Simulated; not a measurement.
## Run report: VSi7O16 (charge +1), geometry relaxation (part 4 of 4)

The same run, continued: VSi7O16 (defect cell, 24 atoms in the cell, total charge +1); DFT PBEsol, scalar-relativistic, plane waves, PAW, spin-polarised; cutoff 420 eV, 2×2×2 k-mesh, Gaussian smearing of 0.02 eV, collinear spins. The structure derives from a Materials Project entry. It belongs to a series of runs on one base structure; here: V_Si, charge +1, atoms relaxed at the host's cell.

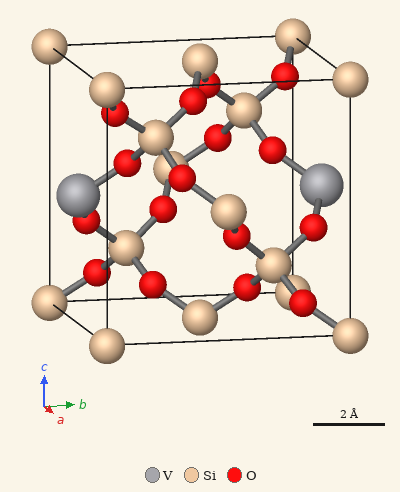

Fig. 1: The geometry at step 6 of the log (ball-and-stick view of the cell of the calculation, seen slightly off an axis).

### Input file
```yaml
crystal:
  lattice:
    - [4.981749744, 4.981749744, 0.0]
    - [4.981749744, -4.981749744, 0.0]
    - [0.0, 0.0, -7.3354252818]
  atoms:
    - { symbol: V, position: [0.5, 0.0, 0.5], spin: 2.0 }
    - { symbol: Si, position: [0.5, 0.5, 0.0128782208] }
    - { symbol: Si, position: [0.0, 0.5, 0.5] }
    - { symbol: Si, position: [0.0, 0.0, -0.0128782208] }
    - { symbol: Si, position: [0.2411429661, 0.2444467497, 0.2427844485] }
    - { symbol: Si, position: [0.2555532503, 0.7411429661, 0.7572155515] }
    - { symbol: Si, position: [0.7588570339, 0.7555532503, 0.2427844485] }
    - { symbol: Si, position: [0.7444467497, 0.2588570339, 0.7572155515] }
    - { symbol: O, position: [0.1667613463, 0.4123889915, 0.3746005822] }
    - { symbol: O, position: [0.1768309182, 0.9260560411, 0.864984089] }
    - { symbol: O, position: [0.6949111736, 0.9428357473, 0.3578491045] }
    - { symbol: O, position: [0.6796300973, 0.4285933723, 0.8927210444] }
    - { symbol: O, position: [0.4260560411, 0.3231690818, 0.135015911] }
    - { symbol: O, position: [0.4428357473, 0.8050888264, 0.6421508955] }
    - { symbol: O, position: [0.9285933723, 0.8203699027, 0.1072789556] }
    - { symbol: O, position: [0.9123889915, 0.3332386537, 0.6253994178] }
    - { symbol: O, position: [0.0714066277, 0.1796300973, 0.1072789556] }
    - { symbol: O, position: [0.0876110085, 0.6667613463, 0.6253994178] }
    - { symbol: O, position: [0.5739439589, 0.6768309182, 0.135015911] }
    - { symbol: O, position: [0.5571642527, 0.1949111736, 0.6421508955] }
    - { symbol: O, position: [0.3050888264, 0.0571642527, 0.3578491045] }
    - { symbol: O, position: [0.3203699027, 0.5714066277, 0.8927210444] }
    - { symbol: O, position: [0.8332386537, 0.5876110085, 0.3746005822] }
    - { symbol: O, position: [0.8231690818, 0.0739439589, 0.864984089] }
  host:
    lattice:
      - [-2.490874872, 2.490874872, 3.6677126409]
      - [2.490874872, -2.490874872, 3.6677126409]
      - [2.490874872, 2.490874872, -3.6677126409]
    atoms:
      - { symbol: Si, position: [0.0, 0.0, 0.0] }
      - { symbol: Si, position: [0.75, 0.25, 0.5] }
      - { symbol: O, position: [0.375, 0.2214286398, 0.3464286398] }
      - { symbol: O, position: [0.9714286398, 0.625, 0.8464286398] }
      - { symbol: O, position: [0.7785713602, 0.125, 0.1535713602] }
      - { symbol: O, position: [0.875, 0.0285713602, 0.6535713602] }
total_charge: 1
basis:
  ecutwfc: 420
  xc_grid: 2
kpoints:
  mp_grid: { grid: [2, 2, 2], shift: [0.5, 0.5, 0.5] }
hamiltonian:
  xc: pbesol
scf:
  occupations: { method: gaussian, width: 0.02 }
  lower_state_search: "off"
output:
  forces: true
  stress: false
  eigenvalues: true
  populations: true
  charged_corrections:
    defect_position: [0.5, 0.0, 0.5]
    epsilon: [[3.8701, 0.0, 0.0], [0.0, 3.8701, 0.0], [0.0, 0.0, 4.095]]
  write_density: true
  write_potential: true
  elf: true
  volumetric_format: npy
magnetization:
  spin_polarized: true
relax:
  adjacent_minimum: "off"
  f_tol: 0.03
  max_steps: 40
```

Launch command:
```bash
dft run input.yaml --threads 8 --pin off --max-ram 16384MiB --backend cpu --events-out ev --progress --plain --runs-dir out
```

### Key numbers

| quantity | value |
| --- | --- |
| outcome | converged |
| electrons treated | 136 |
| free energy | −16238.3780 eV |
| Fermi energy | 2.236 eV |
| gap on the k-point mesh | 3.13 eV |
| net moment of the cell | 0.00 μB |
| integrated absolute moment | 0.00 μB |
| final volume | 364.10 Å³ |
| largest force (length of the vector) at the end | 0.031 eV/Å |
| hardware | 8 threads of Arm Neoverse V1, 24 GiB of memory available, shared host |
| wall time | 13 s (CPU time 93 s) |
| peak memory | 0.59 GiB |

### Notes

The program warns: starting moments were lost or changed. The cell is charged and computed with a neutralising background, so its energy and pressure depend on the cell and aren't those of a real crystal. Semilocal DFT without U tends to delocalise the d electrons of such compounds and to underestimate the gap.
